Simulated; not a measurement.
# SiO2 (P3_121): reference runs

How does SiO2 come out in PBE? The cell is run as given and disturbed.

Everything below comes from runs of the program. Logs are shortened: lines on timing, memory, paths and dates and some standing lists are left out, and cuts for length are marked.

### Step 1. The crystal as given

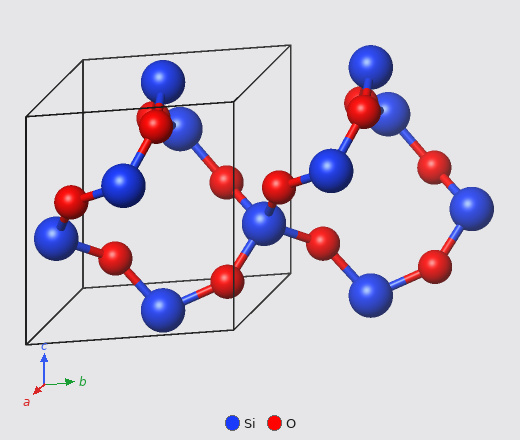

The structure, seen slightly off an axis (silicon blue, oxygen red).

The cell comes from a database or a generator and needn't be the stable form of this composition.

### Step 2. Single point, PBE

The input, input.yaml:

```yaml
crystal:
  lattice:
    - [4.9149661767, 0.0, 0.0]
    - [-2.4574830884, 4.2564855678, 0.0]
    - [0.0, 0.0, 5.43130114]
  atoms:
    - { symbol: Si, position: [0.46891141, 0.0, 0.3333333333] }
    - { symbol: Si, position: [0.0, 0.46891141, 0.6666666667] }
    - { symbol: Si, position: [0.53108859, 0.53108859, 0.0] }
    - { symbol: O, position: [0.85582882, 0.58660571, 0.8817756867] }
    - { symbol: O, position: [0.73077689, 0.14417118, 0.5484423533] }
    - { symbol: O, position: [0.41339429, 0.26922311, 0.21510902] }
    - { symbol: O, position: [0.14417118, 0.73077689, 0.4515576467] }
    - { symbol: O, position: [0.58660571, 0.85582882, 0.1182243133] }
    - { symbol: O, position: [0.26922311, 0.41339429, 0.78489098] }
hamiltonian:
  xc: pbe
  pseudopotentials: { kind: paw }
kpoints:
  mp_grid: { grid: [6, 6, 5] }
scf:
  occupations: { method: fermi_dirac, width: 0.05 }
output:
  forces: true
  stress: true
  eigenvalues: true
```

Potentials or basis: built-in PAW.

The run is started by

```
$ dft run input.yaml --threads 4 --pin off --max-ram 11264MiB --backend cpu --events-out ev --progress --plain --runs-dir out
```

Standard output:

```text
Warning: RAYON_NUM_THREADS=4 ignored (pool sized by the plan → 4); use --threads N
Engine: dft, aarch64-unknown-linux-gnu
Pseudopotentials: kind: paw
Pseudopotential: Si, paw, valence charge 4, recommended cutoff 420 eV (normal), Si.paw
Pseudopotential: O, paw, valence charge 6, recommended cutoff 420 eV (normal), O.paw
Functional definition: PBE
  parameter kappa = 0.804
  parameter beta = 0.06672455060314922
  exchange = pbe_x(kappa = kappa, mu = beta*pi^2/3)
  correlation = pbe_c(beta = beta)
Crystal: 9 atoms, lattice volume = 113.625 Å³
Basis set: ecut = 420 eV, 2209 PW (Γ), exchange–correlation on 72×72×80 points (8 copies of the dense FFT grid, shifted against one another)
Bands: 33, of which v1, the nominal top of the filled ones, is band 24 counted from 1 (23 counted from 0)
Symmetry: 6 space group operations
Space group: P3121 (ITA 152), of the structure as read, at distance tolerance 4.8e-5 Å
k-points: 27 of 180 (time reversal used)
Non-local potential: Si, projectors of the file, l = 0: 2, l = 1: 2, l = 2: 2
Non-local potential: O, projectors of the file, l = 0: 2, l = 1: 2, l = 2: 1
PAW form: soft (Blöchl's): semilocal exchange-correlation on the pseudo side does not see the compensation charge
PAW one-centre angular grid: Si, 110 points (default); XC on 64 Gauss nodes
PAW one-centre angular grid: O, 110 points (default); XC on 64 Gauss nodes
Initial density: superposition of atomic densities (neutral atoms: chi_scale 0, normalization atom), corrected by the library's trained network
Initial wavefunctions: pseudopotential atomic-orbital guess
Functional: x = pbe(κ = 0.804, μ = 0.2195149727645171), c = pbe(β = 0.06672455060314922)
SCF iter   1: F=—  HF=-5322.149591 eV  |F-HF|=—  |Δ(HF+E_count)|=         —  Δρ=1.31e-3  dr2=1.01e-3  ethr=1.77e-3  ⟨swp⟩=6.9  Hψ=4914  notcnv=0  defer=22
preconditioner: auto → Resta (q_TF=auto, 2.363 Å⁻¹)  ε∞=3.0  [insulator: Δε(μ)=5.943 eV  Ē_g=16.961 eV  σ=0.050 eV  W_gap=1.00  n_scr=22 (ndim 8)  ℏωp=24.1 eV  f_vac=0.113  D(μ)=0.00/eV (n_scr^D=0)  ε∞_Penn≈3.0]
SCF iter   2: F=—  HF=-5322.151719 eV  |F-HF|=—  |Δ(HF+E_count)|=   2.13e-3  Δρ=5.73e-4  dr2=1.25e-4  ethr=2.10e-6  ⟨swp⟩=2.6  Hψ=1837  notcnv=0  defer=41
SCF iter   3: F=—  HF=-5322.152196 eV  |F-HF|=—  |Δ(HF+E_count)|=   4.77e-4  Δρ=2.19e-4  dr2=2.78e-5  ethr=2.60e-7  ⟨swp⟩=2.0  Hψ=1237  notcnv=0  defer=20
automatic band count: iteration 3 solves 32 bands in place of 33: the levels show a gap, and the empty bands left out lie too high to hold charge; the band table lists the bands solved (type scf.n_extra_bands for more)
SCF iter   4: F=—  HF=-5322.152265 eV  |F-HF|=—  |Δ(HF+E_count)|=   6.95e-5  Δρ=3.92e-5  dr2=1.33e-6  ethr=5.80e-8  ⟨swp⟩=2.0  Hψ=1443  notcnv=0  defer=20
SCF iter   5: F=—  HF=-5322.152268 eV  |F-HF|=—  |Δ(HF+E_count)|=   2.63e-6  Δρ=1.10e-5  dr2=1.72e-7  ethr=2.77e-9  ⟨swp⟩=2.4  Hψ=1402  notcnv=0  defer=20
SCF iter   6: F=-5322.152268 eV  HF=-5322.152268 eV  |F-HF|=1.31e-8  |Δ(HF+E_count)|=   4.60e-7  Δρ=2.33e-6  dr2=5.00e-9  ethr=2.08e-10  ⟨swp⟩=9.4  Hψ=3957  notcnv=0
SCF 1 converged in 6 iterations: F = -5322.152268 eV  dr2 = 5.00e-9
SCF converged after 6 iterations
Free energy (F): -5322.152268 eV
Harris-Foulkes:  -5322.152268 eV  (|F-HF|=1.31e-8)
Internal energy: -5322.152268 eV  (E = F + TS)
E sigma→0 (E₀):  -5322.152268 eV
Fermi energy:    5.558935 eV
--- Per-component energies (eV) ---
  E_band       = -206.186759
  E_kinetic    = 1209.511557
  E_local      = -2953.242076  (includes V_loc(G=0)·N_el)
  E_nonlocal   = 361.063233
  E_hartree    = 1059.326311
  E_xc         = -613.376930
  E_vxc        = -712.044686  (∫ρ·V_xc dr)
  E_paw        = -2494.068467  (= ΣΔE_a)
  E_vpaw       = -230.143614  (= ΣTr[D̂ρ^β])
  E_aug_tail   = 0.015639  (compensation charges beyond the density's cutoff)
  E_ewald      = -1891.381536
  E_smearing   = -0.000000  (= −TS)
  E_closure    = 0.000000  (closes the sum)
  Σ components = -5322.152268   (vs F -5322.152268, Δ=0.00e0)
--- Forces (eV/Å), atoms counted from 1 ---
  atom   1  Si     0.02126041     0.00000000     0.00000000
  atom   2  Si    -0.01063020     0.01841205    -0.00000000
  atom   3  Si    -0.01063020    -0.01841205     0.00000000
  atom   4  O      0.10214392     0.22661349     0.13872078
  atom   5  O      0.14518108    -0.20176598     0.13872078
  atom   6  O     -0.24732500    -0.02484752     0.13872078
  atom   7  O     -0.24732500     0.02484752    -0.13872078
  atom   8  O      0.14518108     0.20176598    -0.13872078
  atom   9  O      0.10214392    -0.22661349    -0.13872078
  max |Σ_I F_I| component: 5.55e-17 eV/Å
--- Stress (GPa, compression-positive) ---
        5.578800       0.000000       0.000000
        0.000000       5.578800      -0.000000
        0.000000      -0.000000       5.373482
  P = ⅓ Tr σ = 5.5104 GPa (55.104 kbar)
--- Band table (eV; the first three rows and the last of 27) ---
  k-point 0: bands = ["-16.8836", "-15.3702", "-15.3702", "-14.7174", "-14.6906", "-14.6906", "-5.6992", "-5.6992", "-2.8926", "-2.8486", "-2.6804", "-2.6804", "-0.4159", "-0.4159", "-0.1646", "0.0660", "1.0378", "1.0378", "1.0632", "1.5009", "1.5009", "1.8102", "2.1993", "2.1993", "8.4470", "11.7847", "11.7847", "12.2502", "12.2502", "13.4532", "14.1455", "14.7002"]
  k-point 1: bands = ["-16.8060", "-15.8110", "-14.9943", "-14.7168", "-14.7023", "-14.6778", "-6.3609", "-4.8825", "-3.0475", "-2.9195", "-2.8878", "-2.3802", "-0.5013", "-0.2278", "-0.1144", "0.1990", "0.8525", "0.9621", "1.0264", "1.1384", "1.4832", "1.9095", "2.2389", "2.3814", "8.8403", "11.6100", "11.8175", "11.8632", "12.5811", "13.4229", "13.6961", "14.7480"]
  k-point 2: bands = ["-16.5816", "-16.2355", "-14.7733", "-14.7146", "-14.7103", "-14.6692", "-6.7337", "-4.0721", "-3.4299", "-3.0373", "-3.0102", "-2.1441", "-0.3483", "-0.1308", "-0.0786", "0.4169", "0.6119", "0.6854", "0.8175", "0.9958", "1.3346", "2.1524", "2.3749", "2.3899", "9.8168", "10.9630", "11.5899", "11.8798", "12.5902", "13.0656", "13.9147", "14.2912"]
  k-point 26: bands = ["-16.2942", "-15.7811", "-15.5654", "-14.8059", "-14.7658", "-14.7365", "-5.3892", "-4.9048", "-4.0050", "-2.7016", "-2.4604", "-2.4374", "-0.7404", "-0.3007", "-0.2761", "0.5385", "0.5679", "0.6056", "1.4356", "1.4363", "1.6086", "1.8331", "1.8780", "2.0710", "11.3902", "12.0694", "12.2382", "12.5404", "12.6772", "12.7461", "13.4849", "13.5974"]
```

It took 2.7 s on 4 threads of Arm Neoverse V2, shared host; peak memory 0.38 GiB.

Results:

```
Free energy            : -5322.1523 eV
Pressure               : 5.5 GPa
Largest force          : 0.285 eV/Å
Band gap on the k mesh : 5.95 eV, indirect (least direct gap 6.25 eV)
```

Forces in eV/Å, atoms in the order of the input:
```
Si   0.021  0.000  0.000
Si  -0.011  0.018  0.000
Si  -0.011 -0.018  0.000
O    0.102  0.227  0.139
O    0.145 -0.202  0.139
O   -0.247 -0.025  0.139
O   -0.247  0.025 -0.139
O    0.145  0.202 -0.139
O    0.102 -0.227 -0.139
```

Levels at points of the mesh, in eV from the valence-band top:
| k point | band 21 | band 22 | band 23 | band 24 | band 25 | band 26 | band 27 | band 28 |
| --- | --- | --- | --- | --- | --- | --- | --- | --- |
| (0.00, 0.00, 0.00) | -1.00 | -0.69 | -0.30 | -0.30 | 5.95 | 9.28 | 9.28 | 9.75 |
| (0.00, -0.50, 0.00) | -1.01 | -0.76 | -0.27 | -0.04 | 8.21 | 8.95 | 9.65 | 9.70 |

Caveat: odd divisions of the mesh miss points on the zone boundary, where band edges often lie, so the gap on the mesh can be too wide; the pressure holds a Pulay correction of +0.6 GPa for the finite cutoff.

### Step 3. Single point, PBE (atoms moved at random, drawn with an rms of 0.05 Å)

The input, input.yaml:

```yaml
crystal:
  lattice:
    - [4.9149661767, 0.0, 0.0]
    - [-2.4574830884, 4.2564855678, 0.0]
    - [0.0, 0.0, 5.43130114]
  atoms:
    - { symbol: Si, position: [0.47258, 0.005401, 0.332549] }
    - { symbol: Si, position: [-0.001627, 0.471035, 0.664302] }
    - { symbol: Si, position: [0.527787, 0.536886, 0.002755] }
    - { symbol: O, position: [0.857533, 0.606563, 0.885378] }
    - { symbol: O, position: [0.730657, 0.146489, 0.547029] }
    - { symbol: O, position: [0.402593, 0.264281, 0.215079] }
    - { symbol: O, position: [0.149731, 0.723009, 0.444939] }
    - { symbol: O, position: [0.583754, 0.852764, 0.120726] }
    - { symbol: O, position: [0.265342, 0.40471, 0.78643] }
hamiltonian:
  xc: pbe
  pseudopotentials: { kind: paw }
kpoints:
  mp_grid: { grid: [6, 6, 5] }
scf:
  occupations: { method: fermi_dirac, width: 0.05 }
output:
  forces: true
  stress: true
  eigenvalues: true
```

Potentials or basis: built-in PAW.

The run is started by

```
$ dft run input.yaml --threads 4 --pin off --max-ram 11264MiB --backend cpu --events-out ev --progress --plain --runs-dir out
```

Standard output:

```text
Warning: RAYON_NUM_THREADS=4 ignored (pool sized by the plan → 4); use --threads N
[... 4 set-up lines as earlier in the session ...]
[... 58 lines left out ...]
  atom   8  O     -0.23973621     1.40984898     0.22873006
  atom   9  O     -0.82034628     0.13139093    -0.34174108
  max |Σ_I F_I| component: 3.78e-5 eV/Å
--- Stress (GPa, compression-positive) ---
        3.773387       0.530382       0.796952
        0.530386       7.016821       0.800555
        0.796954       0.800540       4.025789
  P = ⅓ Tr σ = 4.9387 GPa (49.387 kbar)
--- Band table (eV; the first three rows and the last of 92) ---
  k-point 0: bands = ["-16.8831", "-15.4917", "-15.2109", "-14.7956", "-14.7507", "-14.4622", "-5.8094", "-5.5008", "-2.9192", "-2.8128", "-2.7318", "-2.4802", "-0.4828", "-0.3070", "-0.1948", "0.0885", "1.0322", "1.0771", "1.1061", "1.4846", "1.5104", "1.8085", "2.1513", "2.2493", "8.3828", "11.6133", "11.8193", "12.1400", "12.3512", "13.5850", "13.8859", "14.6958"]
  k-point 1: bands = ["-16.8095", "-15.8033", "-14.9827", "-14.7832", "-14.7392", "-14.4617", "-6.3345", "-4.8230", "-3.0245", "-2.8933", "-2.8832", "-2.2653", "-0.5078", "-0.1931", "-0.1310", "0.2181", "0.8626", "0.9659", "1.0559", "1.1690", "1.4732", "1.8979", "2.2250", "2.4054", "8.7763", "11.5430", "11.7752", "11.8118", "12.5939", "13.4354", "13.6977", "14.5574"]
  k-point 2: bands = ["-16.6115", "-16.1889", "-14.8676", "-14.7632", "-14.6643", "-14.4605", "-6.7021", "-4.0385", "-3.3317", "-3.0566", "-3.0038", "-2.0246", "-0.3725", "-0.1218", "-0.0329", "0.4087", "0.6009", "0.6807", "0.8331", "1.0705", "1.3101", "2.1271", "2.3170", "2.4753", "9.7493", "10.9052", "11.5284", "11.8547", "12.5948", "13.1037", "13.8458", "14.2273"]
  k-point 91: bands = ["-16.4102", "-15.8856", "-15.2831", "-14.8526", "-14.7154", "-14.6329", "-5.7777", "-4.6363", "-3.7616", "-2.8459", "-2.3612", "-2.3179", "-0.7028", "-0.6612", "0.0643", "0.3109", "0.5362", "0.9961", "1.2863", "1.4291", "1.6066", "1.8434", "1.9454", "2.2665", "11.1668", "11.6494", "12.0071", "12.4356", "12.6740", "12.8654", "13.0455", "13.5192"]
```

It took 8.6 s on 4 threads of Arm Neoverse V2, shared host; peak memory 0.53 GiB.

Results:

```
Free energy            : -5322.0210 eV
Pressure               : 4.9 GPa
Largest force          : 1.970 eV/Å
Band gap on the k mesh : 5.83 eV, indirect (least direct gap 6.13 eV)
```

Forces on the atoms (eV/Å):
```
Si  -0.552 -0.421 -0.157
Si   0.038  0.499  1.509
Si   0.435 -1.521 -0.423
O    1.429 -0.579 -1.225
O    0.182 -0.094  0.469
O   -0.047  0.393 -0.114
O   -0.425  0.182  0.053
O   -0.240  1.410  0.229
O   -0.820  0.131 -0.342
```

Stress tensor (GPa, compression positive):
```
3.77 0.53 0.80
0.53 7.02 0.80
0.80 0.80 4.03
```

Levels at points of the mesh, in eV from the valence-band top:
```
             k point  band 21  band 22  band 23  band 24  band 25  band 26  band 27  band 28
  (0.00, 0.00, 0.00)    -1.04    -0.75    -0.40    -0.30     5.83     9.06     9.27     9.59
 (0.00, -0.50, 0.00)    -0.99    -0.75    -0.39     0.00     7.98     8.84     9.46     9.61
 (-0.50, 0.00, 0.00)    -1.03    -0.81    -0.29    -0.10     8.08     8.72     9.47     9.52
(-0.50, -0.50, 0.00)    -1.02    -0.80    -0.24    -0.14     8.08     8.90     9.55     9.60
```

Caveat: odd divisions of the mesh miss points on the zone boundary, where band edges often lie, so the gap on the mesh can be too wide; the pressure holds a Pulay correction of +0.6 GPa for the finite cutoff. A k mesh can miss the band edges.
